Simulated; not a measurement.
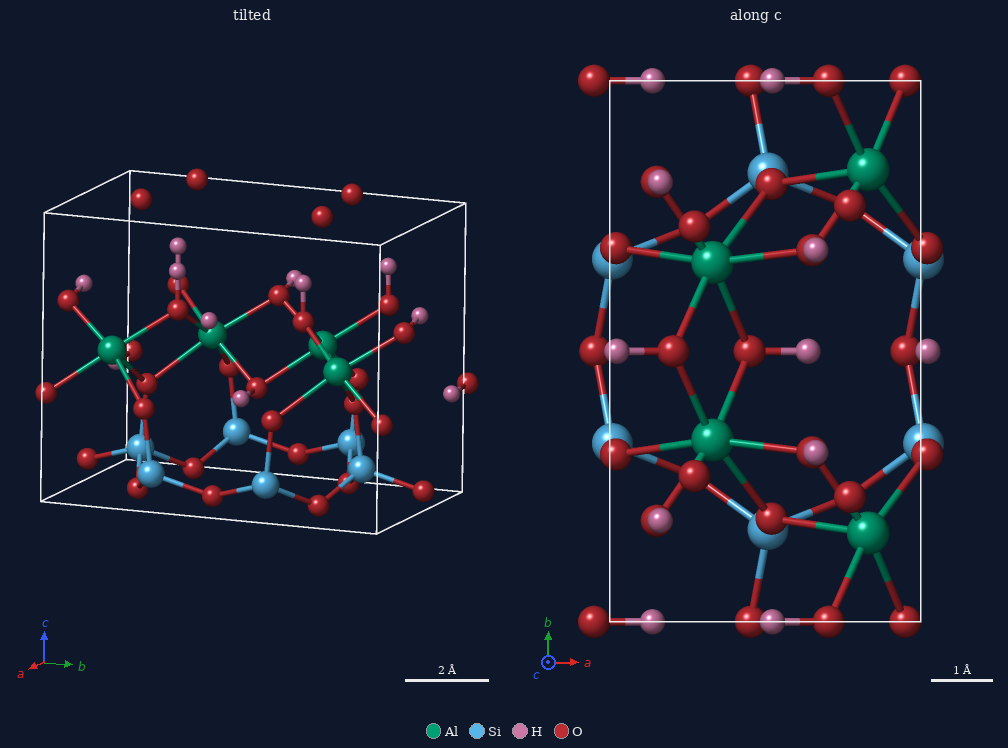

We look at a ball-and-stick model of the crystal slightly off an axis and along the c axis. The lines enclose the conventional unit cell; boundary atoms appear with their images.

Al₂Si₂H₄O₉, space group Cm (No. 8), a = 5.115 Å, b = 8.888 Å, c = 7.118 Å, α = 90.00°, β = 91.75°, γ = 90.00°. The model was built from a structure listed in the Materials Project. Earlier steps of the study may have refined or changed the cell and positions. It was run through an electronic-structure code as a DFT input.

This one geometry was computed with an electronic-structure code (DFT, plane waves, PAW) at four levels of theory: HSE06, PBE0, r2SCAN and PBE.

Which level gives the highest pressure at this volume, and what does that say about its equilibrium volume?

Highest: PBE (6.3 GPa), which points to the largest equilibrium volume. Lowest, with the smallest volume: HSE06 (0.7 GPa), PBE0 (0.6 GPa) and r2SCAN (0.8 GPa). Levels within 0.5 GPa of each other can't be told apart.

How does the band gap change with the level of theory?

PBE: a gap of 5.31 eV, indirect; r2SCAN: a gap of 6.00 eV, indirect; HSE06: a gap of 7.19 eV, indirect; PBE0: a gap of 7.95 eV, indirect.

Collect the results in a table.

| level | cutoff (eV) | k-mesh of the run's cell | gap (eV) | pressure (GPa) |
| --- | --- | --- | --- | --- |
| HSE06 | 420 | 4×4×2 | 7.19 | 0.7 |
| PBE0 | 420 | 4×4×2 | 7.95 | 0.6 |
| r2SCAN | 500 | 6×6×4 | 6.00 | 0.8 |
| PBE | 420 | 6×6×4 | 5.31 | 6.3 |

Gaps are taken on the k-mesh, the band path or extra points of each run.

Wall time of the runs with 17 atoms in the input: PBE band structure, 3.8 s; r2SCAN single point, 4.4 s; HSE06 single point, 30 s; PBE0 single point, 34 s. They ran on one NVIDIA H100 GPU, with 2 threads of AMD EPYC 7R13 (Zen 3). Each time covers all that its run computed. The hosts were shared, and the program was a development build.
